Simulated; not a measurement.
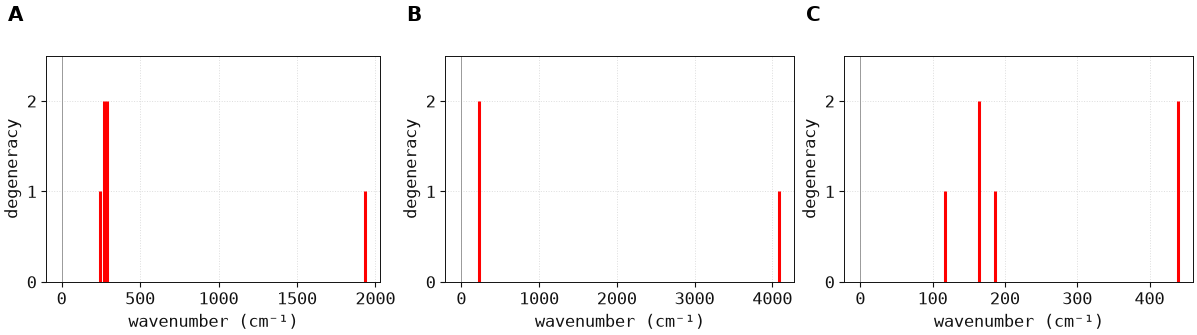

Each panel shows the zone-centre optical phonon frequencies (the three acoustic modes are left out) for one of these solids: CaC₂, R-3m (No. 166), 15.8 Å³/atom; H, I4/mmm (No. 139), 6.7 Å³/atom; SrAlSi, P-6m2 (No. 187), 23.4 Å³/atom.

Method: harmonic phonon frequencies at the zone centre with atoms at rest in the given cell, without the long-range term of polar modes, the three translations left out, imaginary frequencies are negative; plane waves with PAW datasets, Γ-centred k mesh. Level: LDA, no spin polarisation.

Question: Match the panels to the solids.

Answer: A is CaC₂ (modes from 242.7 to 1934.5 cm⁻¹); B is H (modes from 233.4 to 4080.2 cm⁻¹); C is SrAlSi (modes from 117.7 to 438.8 cm⁻¹).

For CaC₂, limits of the calculation: odd k mesh can miss points on the zone edge.

For H, limits of the calculation: lies under the reference phase in this functional.

For SrAlSi, limits of the calculation: metal sensitive to the k mesh.

Time and hardware: 3 timed runs behind this (LDA phonon) took 5.2 to 69 s of wall time each, on one thread (processor not recorded). The program was a development build.
